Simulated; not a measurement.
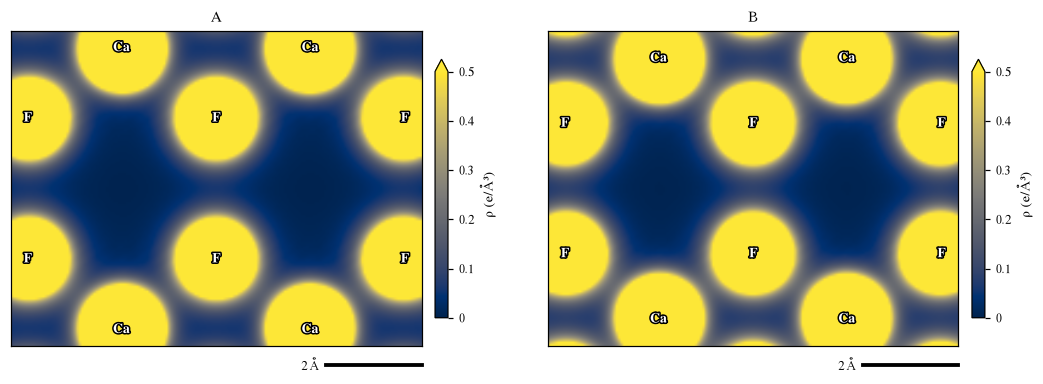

CaF$_{2}$. The valence charge density (pseudo) of two cells that differ in size and shape, on the (101̄) plane of each (indices in the axes of the calculation cell), at one length scale and on one colour scale; one has 14.1 and the other 15.2 Å³ an atom.

Space group I4/mmm.

All numbers below come from an electronic-structure code, DFT PBE, scalar-relativistic, plane waves, PAW.

**Which is the denser cell? Describe the effect of the change.**

Panel B is the smaller cell, by 7 % in volume. From the larger cell to the smaller, the shortest Ca–F contact goes from 2.46 to 2.40 Å, and the density at its midpoint from 0.17 to 0.21 e/Å³; the pressure goes from −5 to −1.0 GPa; the Kohn–Sham gap goes from 6.0 eV to 7.0 eV.

Run times: of two timed runs behind this (PBE single point; inputs of 3 atoms), the shorter took 2.7 s of wall time and the longer 2.8 s, on one thread of Arm Neoverse V1. The hosts were shared, and the program was a development build.
